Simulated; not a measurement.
System: Al₂Cu.

```yaml
crystal:
  lattice:
    - [0.00000, 0.00000, 2.88473]
    - [4.12116, 0.00000, 0.00000]
    - [0.00000, 4.12116, 0.00000]
  atoms:
    - { symbol: Al, position: [0.50000, 0.50000, 0.00586] }
    - { symbol: Al, position: [0.50000, 0.00000, 0.47416] }
    - { symbol: Cu, position: [0.00000, 0.00000, 0.00848] }
```

Space group Pmm2; a point of a scan over the structure, not its minimum; a cell that goes back to a database of computed crystals (as listed there, or changed since), not necessarily the ambient phase; not relaxed (largest force 1.2 eV/Å); computed without spin polarisation; PAW files of the earlier set (soft_1).

These are results of DFT PBE, scalar-relativistic, plane waves, PAW, not measurements.

What can the converged valence pseudo-density and electron localisation function tell about the bonding?

Al–Cu (2.52 Å): ρ is about 0.3 e/Å³ halfway; the ELF peaks at about 0.65 between the atoms.

Does the calculation give a band gap?

It is metallic or semimetallic at this level of theory: no gap opens.

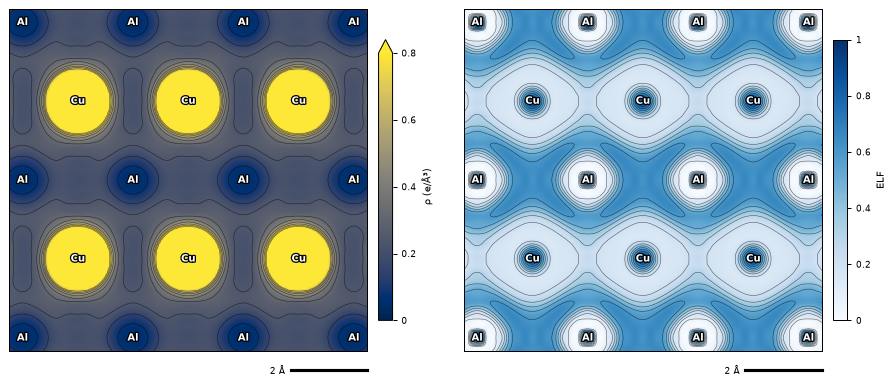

Computed valence pseudo-density and electron localisation function on the (001) plane of the conventional cell, in this order. 

The density is the valence pseudo-density of a PAW calculation; it isn't the true density close to the nuclei.

The PBE single point behind this (3 atoms in its input) took 41 s on 2 threads of Arm Neoverse N1, with a peak memory of 0.58 GiB. Command: `dft run input.yaml --threads 2 --pin off --max-ram 4096MiB --backend cpu --events-out ev --progress --plain --runs-dir out`. The host was shared with other jobs. The program was a development build.
